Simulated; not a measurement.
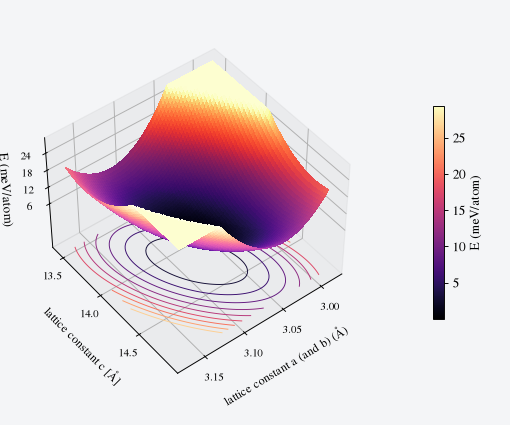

Energy landscape of LiRhO₂ (R-3m, No. 166; 4 atoms in the cell). The energy is mapped over the lattice constants a and c of the conventional cell. Coordinates scanned: (1) lattice constant a (and b); (2) lattice constant c. Nothing is relaxed (fractional coordinates fixed). The grid has 9 × 9 points. Points are written as (first, second). All energies are given in meV/atom relative to the lowest grid point. Method: DFT PBE, scalar-relativistic, plane waves, PAW. Settings: cutoff 520 eV, k-mesh 12×12×12, gaussian smearing 0.05 eV, no spin polarisation.

In the figure: a relief with its contours projected below, the highest walls cut off. Between grid points the surface is interpolated. 

Describe this landscape.

The lowest grid point is at (3.078 Å, 14.169 Å). It is the only kind of minimum in the scanned range. The highest grid point, (2.986 Å, 13.461 Å), lies 72.5 meV/atom above the lowest. Round the minimum the valley is somewhat tilted: raising lattice constant a (and b) shifts the best value of lattice constant c downwards (coupling k₁₂/√(k₁₁k₂₂) about 0.5). The gap on the k-mesh is 1.4 eV at the lowest point and runs from 1.1 to 1.7 eV over the map.

Each point was launched as `dft run input.yaml --threads 1 --pin off --max-ram 2048MiB --backend cpu --events-out ev --progress --plain --runs-dir out`. Time for the 81 points that were run: 6.4 min on 1 thread of Intel(R) Xeon(R) 6975P-C (Granite Rapids), on a shared host.
